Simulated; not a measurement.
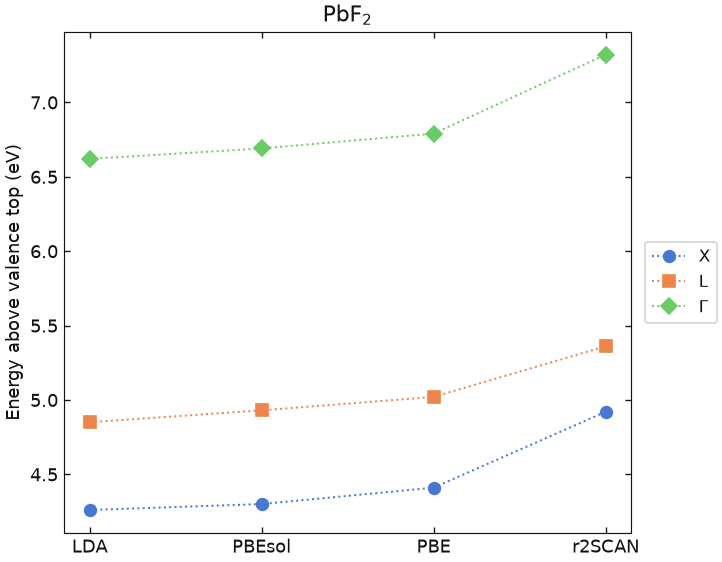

Lowest conduction level at each named k point, counted from the valence-band top at W, by several methods on one cell of fluorite-type PbF₂, space group Fm-3m, 3 atoms in the primitive cell, volume scaled by a factor 0.98; cubic a = 5.888 Å. All runs are without spin-orbit coupling and carry no moments. The cell is at 4 GPa in PBE.

Does r2SCAN shift these levels rigidly from PBE?

The shifts are +0.51 eV at X, +0.34 eV at L and +0.53 eV at Γ, and at points that aren't plotted +0.51 eV (K) and +0.51 eV (W): over the named points that both runs hold, a spread of 0.19 eV on a mean of 0.48 eV, so one shift doesn't describe them.

How do the methods rank at X?

From low to high: LDA 4.26, PBEsol 4.30, PBE 4.41, r2SCAN 4.92 eV.

Do the methods agree on which of these conduction levels is lowest?

Yes: all put it at X.

| method | program | X (eV) | L (eV) | Γ (eV) |
| --- | --- | --- | --- | --- |
| LDA | unnamed code | 4.26 | 4.85 | 6.62 |
| PBEsol | unnamed code | 4.30 | 4.93 | 6.69 |
| PBE | unnamed code | 4.41 | 5.02 | 6.79 |
| r2SCAN | unnamed code | 4.92 | 5.36 | 7.32 |

Settings. LDA: built-in PAW, 8×8×8 k mesh, 420 eV cutoff, Fermi-Dirac smearing of 0.05 eV. PBEsol: built-in PAW, 8×8×8 k mesh, 420 eV cutoff, Fermi-Dirac smearing of 0.05 eV. PBE: built-in PAW, 8×8×8 k mesh, 420 eV cutoff, Fermi-Dirac smearing of 0.05 eV. r2SCAN: built-in PAW, 8×8×8 k mesh, 500 eV cutoff, Fermi-Dirac smearing of 0.05 eV.

These are four of the 5 methods that were run on this cell. Spin-orbit coupling is left out, which matters for Pb. LDA, PBEsol and r2SCAN: the PAW data sets were made with another functional.

Wall times with 3 atoms in the input: LDA single point, 0.81 s on 2 threads; PBEsol single point, 1.3 s on 2 threads; PBE single point, 1.7 s on one thread; r2SCAN single point, 3.1 s on 2 threads. They ran on various Intel Xeon processors. Launch command of the longest: `dft run input.yaml --threads 2 --pin off --max-ram 5632MiB --backend cpu --events-out ev --progress --plain --runs-dir out`. Each time covers all that its run computed. The hosts were shared, so the times are rough. The program was a development build.
